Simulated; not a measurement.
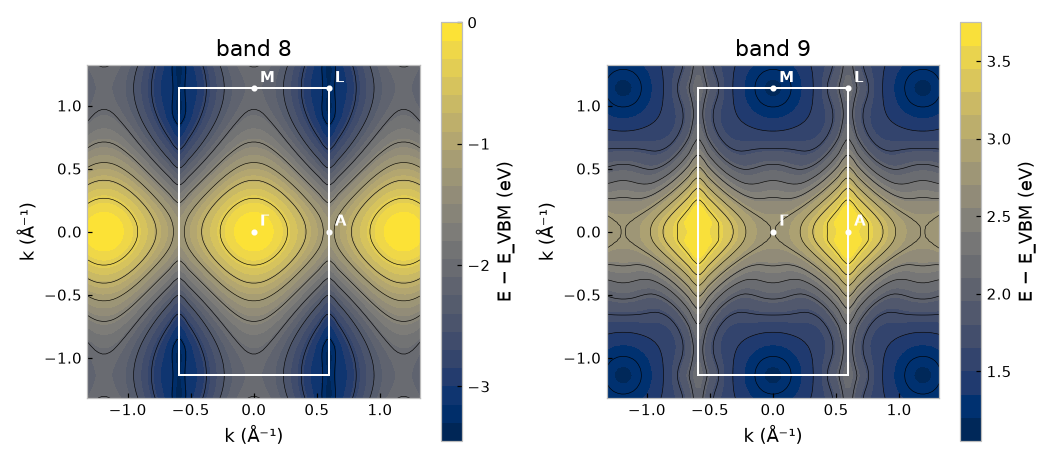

Two bands of BP (space group P6_3mc, No. 186) over the plane through Γ, A and M: the highest mostly filled and the lowest mostly empty one.

Method: DFT PBE, scalar-relativistic, plane waves, PAW; levels and slopes on a dense k mesh at the converged density. No spin polarisation. The levels come from a k mesh of 30×30×16 points. The geometry was not relaxed. The cell comes from a database of computed structures, not from a measurement.

Question: Give both levels and their distance at the named points.

Answer:
```
point  lower band (eV)  upper band (eV)  distance (eV)
    Γ             0.00             2.75           2.75
    A            −1.29             3.69           4.98
    M            −2.07             1.18           3.26
    L            −3.34             2.18           5.52
```

Question: Where are the band edges of the whole zone?

Answer: The valence band has one maximum at Γ, two bands meeting there, with masses of 0.21 and 0.59 mₑ along x, 0.21 and 0.60 mₑ along y and 0.58 mₑ along z; the conduction band has two equivalent minima at K, principal masses 0.25, 0.43 and 0.43 mₑ. The gap is indirect, 1.03 eV at this level of theory, which underestimates gaps and can reorder valleys that lie close.

Spin-orbit coupling, left out here, can split bands that meet at an edge and change their masses.

Timing: the run behind this (4 atoms in its input) took 54 s (wall time) on one thread of Arm Neoverse V1, with a peak memory of 0.5 GiB. Command: `dft run input.yaml --threads 1 --pin off --max-ram 3072MiB --backend cpu --events-out ev --progress --plain --runs-dir out`. The host was shared, so the time is rough. The program was a development build.
